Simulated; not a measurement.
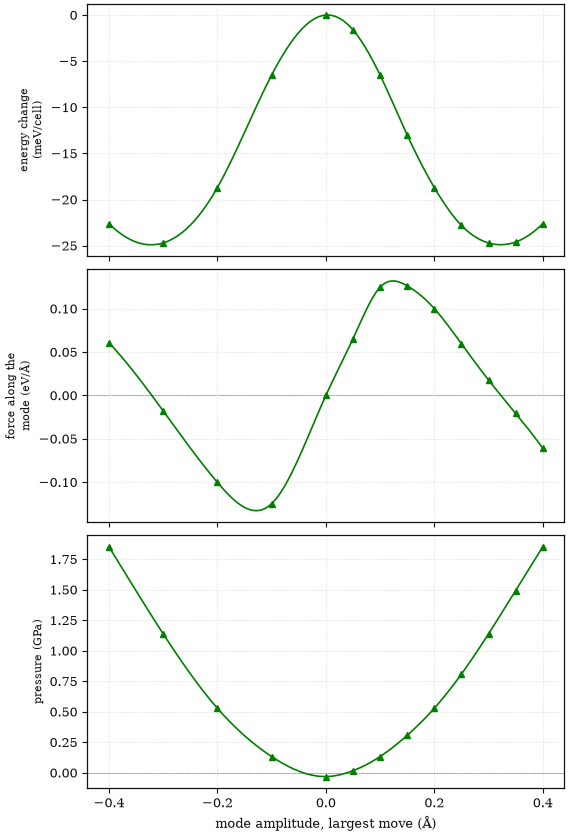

The figure shows the energy change, force along the mode and pressure against mode amplitude for Ge, space group Cmmm (No. 65).

Cell as given: a = 2.646 Å, b = 2.774 Å, c = 5.101 Å, α = 90.00°, β = 90.00°, γ = 90.00°; 2 atoms.

Method: a normal mode of the cell frozen into a crystal at growing amplitude, by plane-wave density functional theory with PAW datasets, free energies less that of the undisturbed cell, pressure positive in compression; scalar-relativistic. Level: r2SCAN, no spin polarisation.

wave cutoff 500 eV; k mesh 22×22×12; occupations Gaussian; smearing width 0.15 eV; k shift (0, 0, 0) (mesh steps); start relaxed.

The points at mode amplitude −0.3, −0.1, 0.2 and 0.4 follow from computed ones by symmetry.

Give the values behind the plot as a table.

```csv
"mode amplitude, largest move (Å)",energy change (meV/cell),force along the mode (eV/Å),pressure (GPa)
-0.40,-22.6,0.0608,1.852
-0.30,-24.7,-0.0178,1.139
-0.20,-18.7,-0.1002,0.529
-0.10,-6.5,-0.1248,0.133
0.00,0.0,0.0000,-0.031
0.05,-1.6,0.0652,0.017
0.10,-6.5,0.1248,0.133
0.15,-13.0,0.1264,0.307
0.20,-18.7,0.1002,0.529
0.25,-22.8,0.0596,0.809
0.30,-24.7,0.0178,1.139
0.35,-24.6,-0.0206,1.494
0.40,-22.6,-0.0608,1.852
```

Time and hardware: 9 of the runs behind this (r2SCAN single point; inputs of 2 atoms) needed 38 to 52 s of wall time each (median 41 s), on 2 threads of Arm Neoverse V1. Launch command: `dft run input.yaml --threads 2 --pin off --max-ram 5120MiB --backend cpu --events-out ev --progress --plain --runs-dir out`. The hosts were shared, and the program was a development build.
